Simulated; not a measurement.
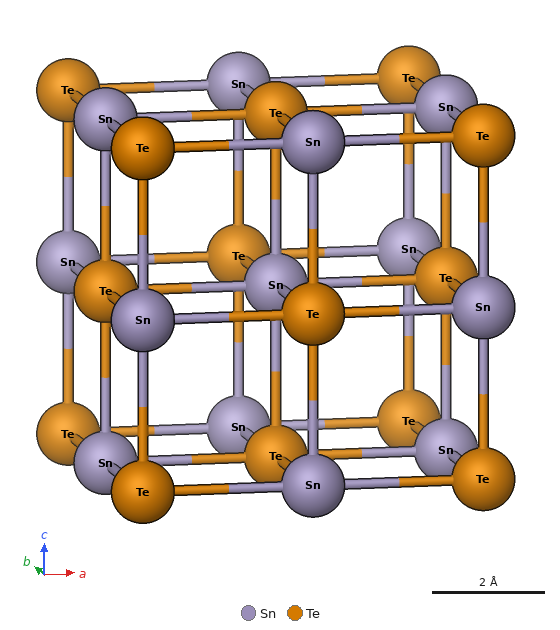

The starting point is a symmetric starting cell of SnTe (made from another compound by putting Te in place of S). A ball-and-stick model of the conventional cell (4 times the calculation's cell), seen slightly off an axis. Lengths and directions refer to the drawn axes.

Theory: DFT PBE, scalar-relativistic, plane waves, PAW. (plane-wave cutoff 420 eV; k-point mesh 10 × 10 × 10; occupations gaussian; smearing width 0.01 eV; no spin polarisation)

Now this is done to it. All lengths are scaled by +3.2 % (volume +9.8 %), the atoms keeping their fractional coordinates. No relaxation follows. The starting cell wasn't computed here and needn't be at equilibrium, so the pressure needn't be due to the change alone.

Input
```yaml
crystal:
  lattice:
    - [0.0, 3.2344042295, 3.2344042295]
    - [3.2344042295, 0.0, 3.2344042295]
    - [3.2344042295, 3.2344042295, 0.0]
  atoms:
    - { symbol: Sn, position: [0.5, 0.5, 0.5] }
    - { symbol: Te, position: [0.0, 0.0, 0.0] }
basis:
  ecutwfc: 420
kpoints:
  mp_grid: { grid: [10, 10, 10] }
hamiltonian:
  xc: pbe
scf:
  occupations: { method: gaussian, width: 0.01 }
output:
  forces: true
  stress: true
  eigenvalues: true
```

Command:
```bash
dft run input.yaml --threads 1 --pin off --max-ram 1331MiB --backend cpu --events-out ev --progress --plain --runs-dir out
```

Q: What does the calculation give for the changed structure?

A: The pressure is −1.0 GPa (not all of it need come from the change, since the unchanged cell can be under pressure at this level too). All forces vanish by symmetry. Some distances before and after: Sn–Te 3.135 → 3.234 Å. The space group stays Fm-3m (No. 225).

The changed structure in the same view:

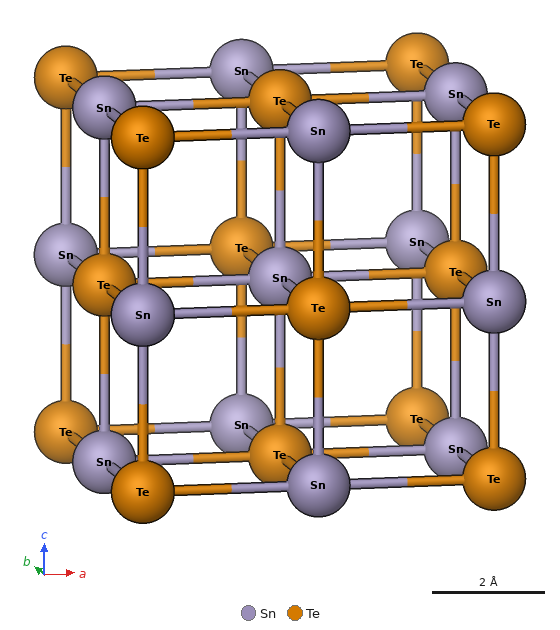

The PBE single point behind this (2 atoms in its input) needed 3.8 s of wall time on one thread (processor not recorded). The program was a development build.
